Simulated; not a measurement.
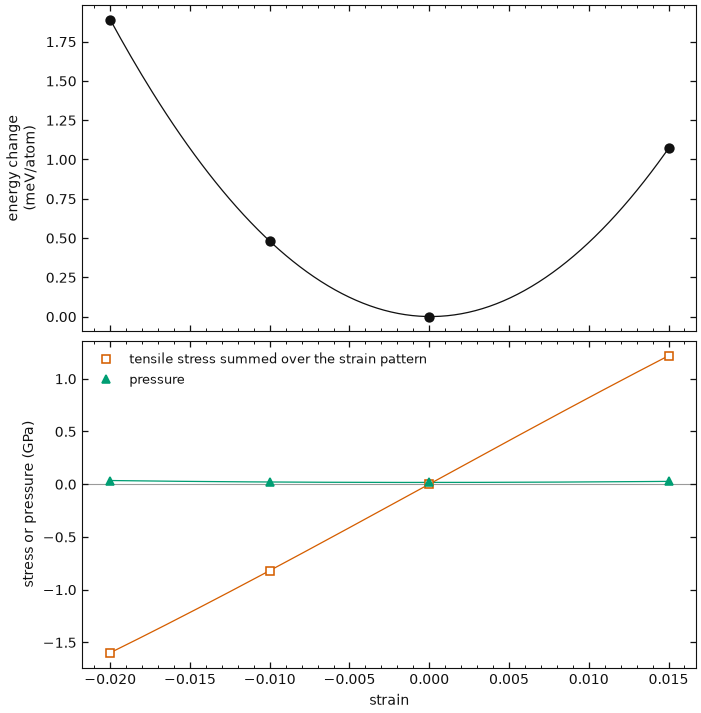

Caption: Energy change, tensile stress summed over the strain pattern and pressure against strain for Ta, space group Fm-3m (No. 225).

The energy rises on both sides of the starting structure, which is therefore the lowest of these points. The energy change is 1.89 meV/atom at strain −0.020 and 1.07 meV/atom at 0.015; the lowest computed point is at strain 0.000 (0.00 meV/atom), and no other minimum shows among the points. The tensile stress summed over the strain pattern rises from −1.599 GPa at strain −0.020 to 1.217 GPa at 0.015, and changes sign near 0.000. The pressure goes from 0.034 GPa at strain −0.020 to 0.026 GPa at 0.015, not monotonically, with a low of 0.016 GPa at 0.000.

Method: homogeneous strain of a crystal along one Voigt pattern with engineering shear, fractional coordinates fixed, by plane-wave density functional theory with PAW datasets, free energies less that of the undisturbed cell, pressure positive in compression; scalar-relativistic. Level: r2SCAN, no spin polarisation.

- wave cutoff: 500 eV
- k mesh: 24×24×24
- occupations: Gaussian
- smearing width: 0.15 eV
- k shift: (0, 0, 0) (mesh steps)
- start: relaxed
- strain pattern: (0, 0, 0, 0, 1, 0) (xx yy zz yz xz xy with engineering shear)

Starting cell:
```xyz
1
Lattice="0.0000 2.1039 2.1039 2.1039 0.0000 2.1039 2.1039 2.1039 0.0000" Properties=species:S:1:pos:R:3 pbc="T T T"
Ta    0.0000    0.0000    0.0000
```

Time and hardware: 4 of the runs behind this (r2SCAN single point) needed 16 to 23 s of wall time each, on 1 to 2 threads of AMD EPYC (Zen 3) or AMD EPYC 9R45 (Zen 5). Launch command of the longest: `dft run input.yaml --threads 1 --pin off --max-ram 2560MiB --backend cpu --events-out ev --progress --plain --runs-dir out`. The hosts were shared with other jobs. The program was a development build.
